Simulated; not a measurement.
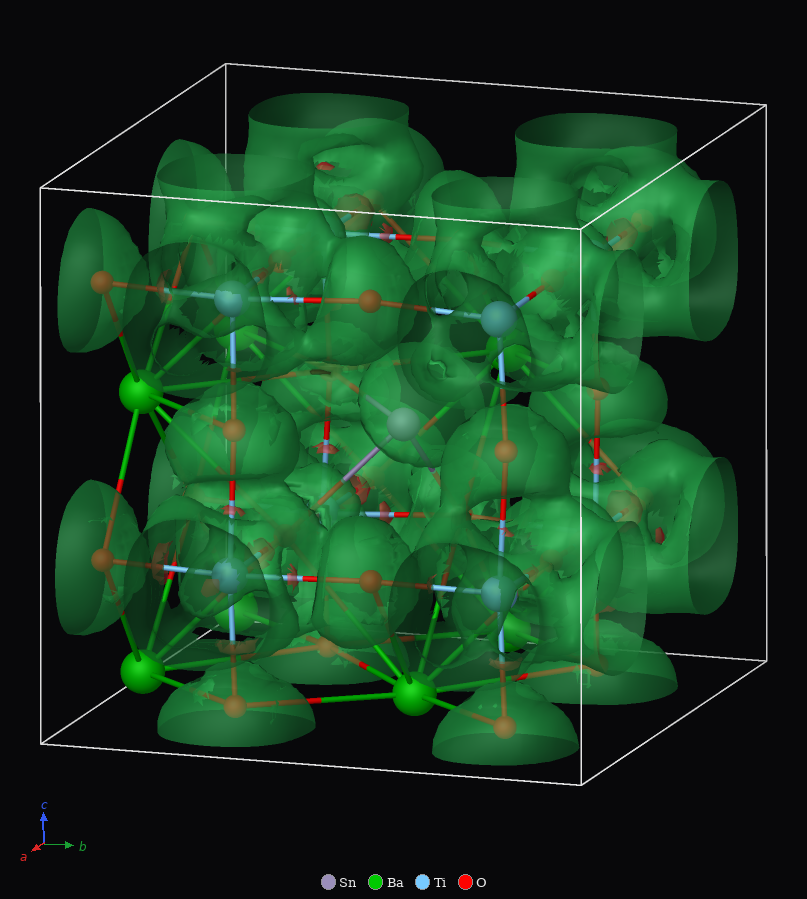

The picture shows: Sn on a barium site in BaTiO3 (40-site supercell, charge −1 at the neutral defect's positions). Change of density from the neutral defect, for each electron added, positive where density is gained: green surfaces at +0.002 and red ones at −0.002 1/Å³, in the supercell (defect at the centre) seen slightly off an axis (the regions close to the nuclei are left out). Cores are masked to 0.9 Å (Sn), 1.0 Å (Ba), 1.0 Å (Ti) and 0.6 Å (O).

Host space group R3m; k mesh 3×3×3, Gaussian smearing of 0.05 eV; spin-polarised; the charge is compensated by a uniform background, with no correction for the cell's size. The Sn atom has relaxed 0.4 Å away from where it was put; distances are from its end position. Periodic copies of the defect are only 8.0 Å apart, so its states may overlap. The defect started at one place with small seeded moments; other sites and spin states weren't tried.

Theory: DFT PBE, scalar-relativistic, plane waves, PAW.

The plotted fields are those of the smooth pseudo-waves, so they aren't physical inside the PAW spheres.

Where does the charge come from or go?

The map is the change of the whole density, so it holds the host's screening as well as the carrier: under 10 % of it stands above the even share that like atoms far from the site hold, and about 10 % lies on the four atoms within 2.4 Å of the site, out of 40.
Shares are sums over atomic cells sized by the Bader volumes.
Neither charge state keeps a moment in this calculation; in the one with an odd electron count both spins share partly filled bands, which isn't shown to be the ground state.
The charged cell has no gap at its Fermi level and the moment changes by less than the charge: the charge is exchanged largely with partly filled bands or levels, so in this small cell it isn't a clean charge state of the defect, whatever the isolated defect does.

Run times: 6.9 min (charged defect), 18 s (perfect supercell) and 6.1 min (neutral defect), on 4 threads of Arm Neoverse V2 (shared host).
